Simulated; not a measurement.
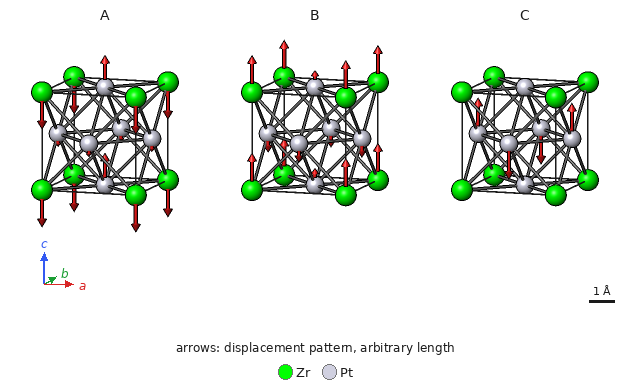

Three optical modes of solid ZrPt3 at the zone centre, in no order (one member of each degenerate set). Displacements are drawn as red arrows; their common scale and sign are arbitrary. The picture is a ball-and-stick view of the cell of the calculation, seen from a free direction.

Level of theory: DFT LDA, scalar-relativistic, plane waves, PAW. Set-up: plane-wave cutoff 420 eV; k-point mesh 10 × 10 × 10; occupations fermi dirac; smearing width 0.15 eV; no spin polarisation.

The frequencies depend somewhat on the k-mesh and the smearing.

> Rank the modes by frequency, softest first.

C (119 cm⁻¹), A (144 cm⁻¹), B (182 cm⁻¹). C, T₂u: The Zr atoms stay at rest; all motion is along c; atoms of one kind move against one another, with no net shift of their sublattice. A, T₁u: All motion is along c; the kinetic energy is shared as Pt 65 %, Zr 35 %. B, T₁u: All motion is along c; the kinetic energy is shared as Zr 51 %, Pt 49 %. The crystal is metallic in this run.

Timing: a run of the LDA phonon calculation behind this took 3.2 min of wall time on one thread of Arm Neoverse V2, with a peak memory of 1.7 GiB. The host was shared with other jobs. The program was a development build.
